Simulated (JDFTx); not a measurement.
**A series of single points on NaCl**

System: NaCl (Fm-3m, 2 atoms in the cell).
Method: Kohn-Sham DFT of a periodic cell, PBEsol, PseudoDojo-SR-PBEsol-0.4.1-standard, no spin polarisation (JDFTx 1.7.0 (patched build)).

The 7 runs differ only in the geometry, by an even scaling of the cell at fixed fractional positions. The structure derives from a Materials Project entry.

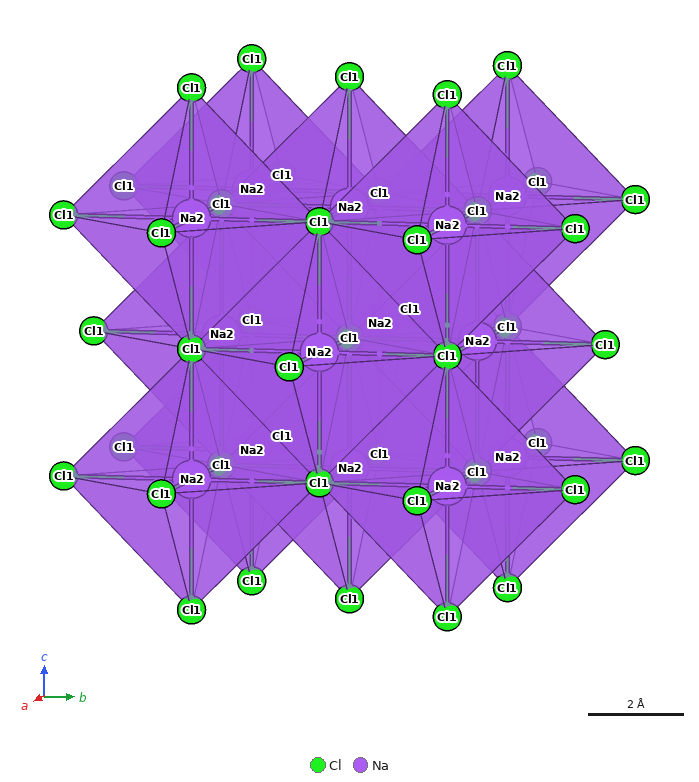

Figure 1. The structure of run 4 (polyhedral view of the cell 4 times as large as that of the calculation, set on its symmetry axes, seen slightly off an axis; polyhedra are completed across the faces of the cell; atoms are numbered from 1 in the order of the input).

**Input of run 4**
```
lattice \
    0.0000000000     5.2800142563     5.2800142563 \
    5.2800142563     0.0000000000     5.2800142563 \
    5.2800142563     5.2800142563     0.0000000000
coords-type Lattice
ion Cl     0.5000000000     0.5000000000     0.5000000000 1
ion Na     0.0000000000     0.0000000000     0.0000000000 1

ion-species pseudo/Cl.upf
ion-species pseudo/Na.upf
elec-cutoff 44 352
elec-ex-corr gga-PBEsol
kpoint-folding 8 8 8
elec-smearing Fermi 0.0018374661
elec-n-bands 14
electronic-SCF nIterations 100 energyDiffThreshold 1e-09
electronic-minimize nIterations 30 energyDiffThreshold 1e-7
forces-output-coords Cartesian

dump-name run.$VAR
dump End Ecomponents EigStats BandEigs Kpoints Forces Stress
```

Command:
```bash
jdftx -c 1 -i NaCl.in -o NaCl.out
```

Run 5 differs from it as follows:
```diff
-    0.0000000000     5.2800142563     5.2800142563 \
-    5.2800142563     0.0000000000     5.2800142563 \
-    5.2800142563     5.2800142563     0.0000000000
+    0.0000000000     5.3149822573     5.3149822573 \
+    5.3149822573     0.0000000000     5.3149822573 \
+    5.3149822573     5.3149822573     0.0000000000
```

**Results, with one run withheld**

```csv
run,volume per atom (Å³),"free energy per atom, from the lowest run given (meV)",pressure (GPa),gap on the mesh (eV)
1,20.504,9.20,2.14,5.29
2,20.940,4.36,1.42,5.20
3,21.376,1.36,0.79,5.12
4,21.813,0.00,0.22,5.04
5,22.249,?,?,?
6,22.685,1.52,−0.74,4.90
7,23.121,4.11,−1.15,4.83
```

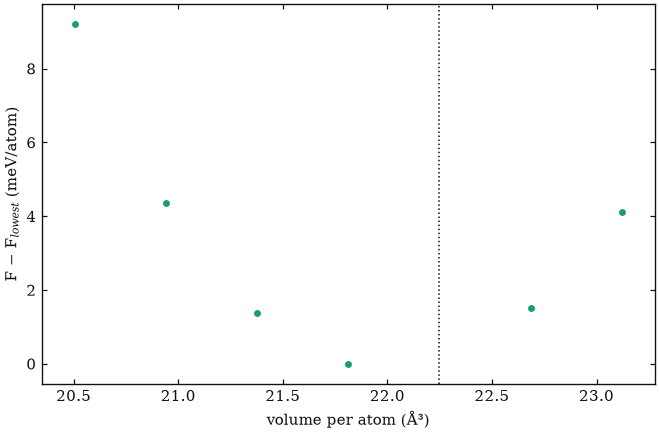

Figure 2. Free energy per atom of the runs given; the dotted line marks run 5.

Estimate the energy of run 5 from the others.

A cubic polynomial in V^(−2/3) (the Birch–Murnaghan form), fitted to the 6 runs given, misses them by under 0.01 meV per atom. With x = V^(−2/3) − 0.12851 Å⁻², it reads F = 0.18733 + 557.37 x + 2.4854e+05 x² + 6.4665e+05 x³ (meV per atom). At run 5 it gives 0.11 meV per atom, and the run itself gives 0.10. The slope of the fit gives a pressure −dF/dV of −0.29 GPa there, and the run prints −0.29 GPa. The fit has its minimum at 21.995 Å³ per atom, where V d²F/dV² gives 25.9 GPa: the bulk modulus at this level, since symmetry fixes the shape and the positions. The gap on the mesh goes, without turning, from 5.29 eV in run 1 to 4.83 eV in run 7; run 5 has 4.97 eV. These are gaps of this functional on this mesh, which can miss the band edges; they aren't the measured gap.

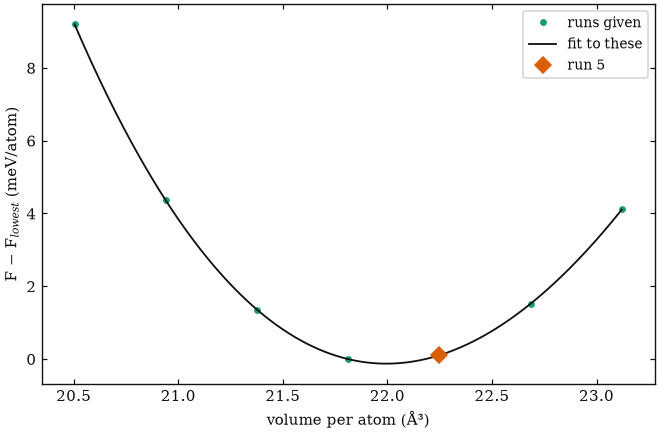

Figure 3. The fit and the withheld run.

**Some lines of the output (run 5)**
```
[...]
unit cell volume = 300.286
     Etot =      -60.7875655431398343
        F =      -60.7875655431398343
	HOMO-LUMO gap: +0.182477
	Optical gap  : +0.182477 at state 0 ( [ +0.000000 +0.000000 +0.000000 ] spin 0 )
```

Run times: 7 timed runs behind this (PBEsol equation of state; inputs of 2 atoms) took 67 to 81 s of wall time each (median 70 s), on one thread of AMD EPYC 7R43 (Zen 3). The hosts were shared, so the times are rough.
